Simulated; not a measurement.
System: SiNi₃, space group Pm-3m (No. 221).

The given structure:
```xyz
4
Lattice="3.4612 0.0000 0.0000 0.0000 3.4612 0.0000 0.0000 0.0000 3.4612" Properties=species:S:1:pos:R:3 pbc="T T T"
Si    0.0000    0.0000    0.0000
Ni    0.0000    1.7306    1.7306
Ni    1.7306    0.0000    1.7306
Ni    1.7306    1.7306    0.0000
```

How it was computed, with an electronic-structure code: deformation of a crystal at fixed volume, lengths along the axis scaled against those across it, fractional coordinates fixed, by plane-wave density functional theory with PAW datasets, free energies less that of the undisturbed cell, pressure positive in compression; scalar-relativistic. Level: PBEsol, no spin polarisation.

wave cutoff 420 eV; k mesh 16×16×16; occupations Gaussian; smearing width 0.15 eV; k shift (0, 0, 0) (mesh steps); start relaxed; path tetragonal; axis direction (0, 0, 1) (Cartesian unit vector).

Describe the result: the energy change and pressure against relative axial ratio. The relative axial ratio takes the values 0.707, 0.850, 1.000, 1.200, 1.414.

The energy change is 175 meV/atom at relative axial ratio 0.707 and 601 meV/atom at 1.414; the lowest computed point is at relative axial ratio 1.000 (0 meV/atom). The pressure goes from 3.3 GPa at relative axial ratio 0.707 to 19.9 GPa at 1.414, not monotonically, with a low of 0.0 GPa at 1.000.

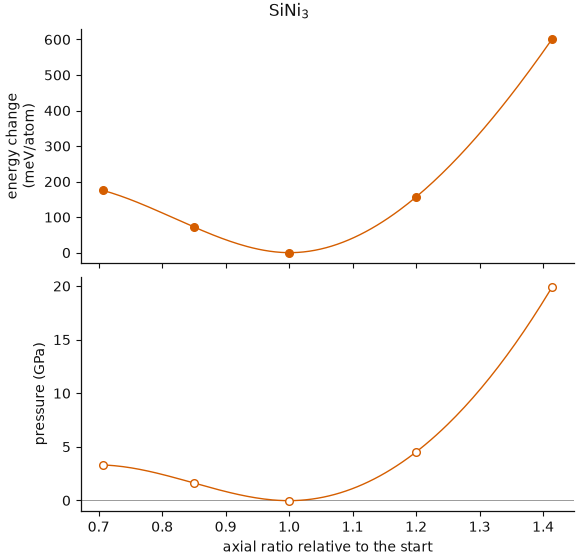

Limits of the calculation: no spin polarisation, a magnetic state may lie lower.

Time and hardware: 5 of the runs behind this (PBEsol single point; inputs of 4 atoms) needed 15 to 47 s of wall time each (median 31 s), on one thread of Intel Xeon Platinum 8259CL (Skylake/Cascade Lake). Launch command: `dft run input.yaml --threads 1 --pin off --max-ram 2560MiB --backend cpu --events-out ev --progress --plain --runs-dir out`. The hosts were shared, so the times are rough. The program was a development build.
